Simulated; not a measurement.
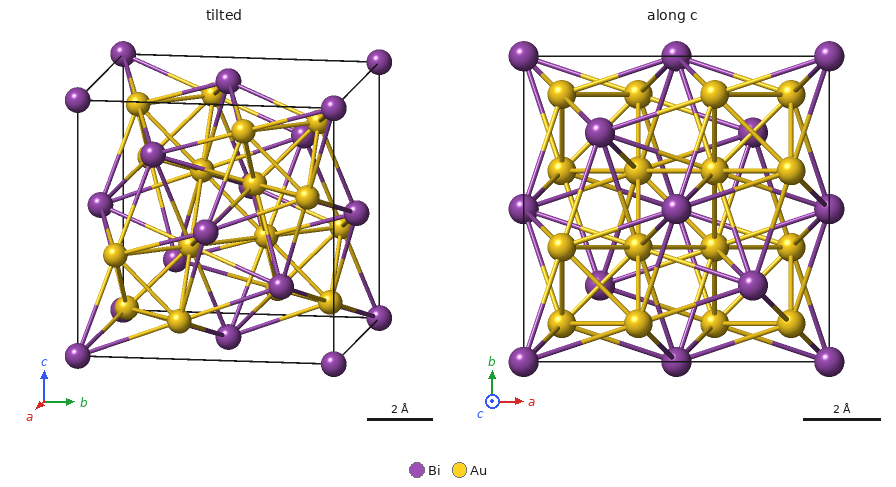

Ball-and-stick drawing of the structure, looking slightly off an axis and along the c axis. The box is the conventional unit cell; atoms on or close to its faces, edges and corners are drawn wherever they repeat. Cell: a = 8.03 Å, b = 8.03 Å, c = 8.03 Å, α = 90.00°, β = 90.00°, γ = 90.00°.

Its origin is a structure as deposited in the Crystallography Open Database. Earlier steps of the study may have refined or changed the cell and positions. A calculation with the program used it as input.

**State composition, symmetry and coordination.**

Its composition is BiAu₂. It is face-centred cubic, space group Fd-3m (No. 227). The arrangement is known as cubic Laves phase (C15, MgCu₂ type). One cell contains 8 Bi, 16 Au, 24 atoms in all. Each Bi has twelve Au at about 3.3 Å. Each Au has six Bi and six Au (about 3.3 Å to Bi, 2.8 Å to Au). The bonds build a three-dimensional framework.

Run with an electronic-structure code, DFT r2SCAN, scalar-relativistic, plane waves, PAW and these settings: a 500 eV plane-wave basis, k-points about 0.17 Å⁻¹ apart, Gaussian smearing of 0.1 eV, no spin polarisation.

**Classify it as metallic or gapped, with the value.**

No gap: in this calculation bands cross the Fermi level.

**How are the electrons shared out in a Bader analysis?**

Bi +0.56 e; Au -0.28 e.

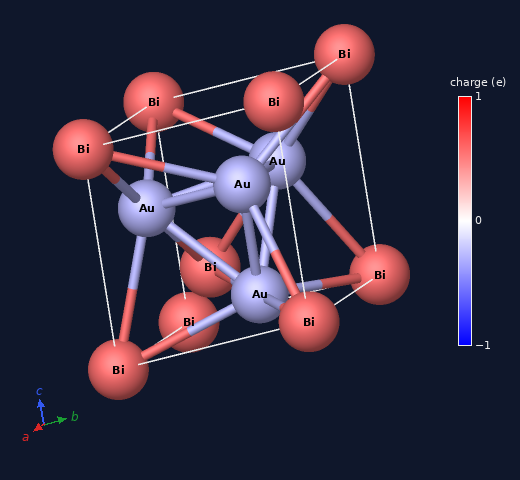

The atoms coloured by those charges. The run's cell of 6 atoms is drawn, so axes and origin can differ from the first picture.

**Can this geometry be taken as optimised?**

Yes. All forces vanish to within 0.01 eV/Å. The pressure is 0.0 GPa, close to zero.

Cost: a run of the r2SCAN single point behind this (6 atoms in its input) took 59 s of wall time on 2 threads of Intel Xeon 6975P-C (Granite Rapids), with a peak memory of 1.1 GiB. The command was `dft run input.yaml --threads 2 --pin off --max-ram 5120MiB --backend cpu --events-out ev --progress --plain --runs-dir out`. The host was shared, and the program was a development build.
